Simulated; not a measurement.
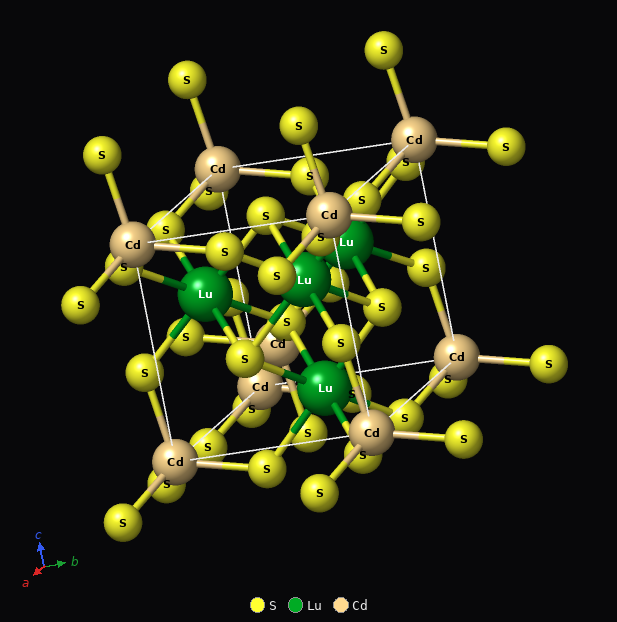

The figure gives a ball-and-stick picture of the atoms, viewed slightly off an axis. Lines trace the edges of the simulation cell. Some neighbours outside the box are added.

```xyz
14
Lattice="0.0000 5.4976 5.4976 5.4976 0.0000 5.4976 5.4976 5.4976 0.0000" Properties=species:S:1:pos:R:3 pbc="T T T"
S     4.1562    4.1562    4.1562
S     9.5878    6.9050    6.9050
S     6.8390    6.8390    4.1562
S     6.9050    9.5878    6.9050
S     4.1562    6.8390    6.8390
S     9.5878    9.5878    9.5878
S     6.8390    4.1562    6.8390
S     6.9050    6.9050    9.5878
Lu    6.8720    6.8720    6.8720
Lu    6.8720    4.1232    4.1232
Lu    4.1232    4.1232    6.8720
Lu    4.1232    6.8720    4.1232
Cd    0.0000    0.0000    0.0000
Cd    2.7488    2.7488    2.7488
```

Method: DFT, PAW plane waves, PBE; a kinetic-energy cutoff of 420 eV, Brillouin-zone sampling on a 4×4×4 mesh, Fermi-Dirac smearing of 0.024 eV, no spin polarisation.

Q: Predict the Bader charges.

A: Lu +1.93 e; Cd +0.92 e; S -1.19 e.

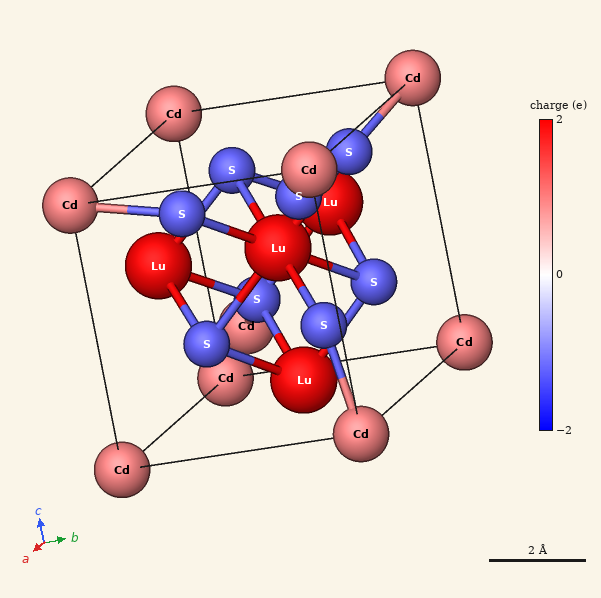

The atoms coloured by those charges.

The structure is a structure as deposited in the Crystallography Open Database, scaled to 101.4 % of the listed volume; no relaxation was done. It went into a calculation with the program.

At this level of theory the cell isn't at rest (force components up to 0.8 eV/Å), so its distances can differ from those at equilibrium, the more so the softer the solid.

The run behind this (14 atoms in its input) took 2.3 min (wall time) on one thread (processor not recorded). The program was a development build.
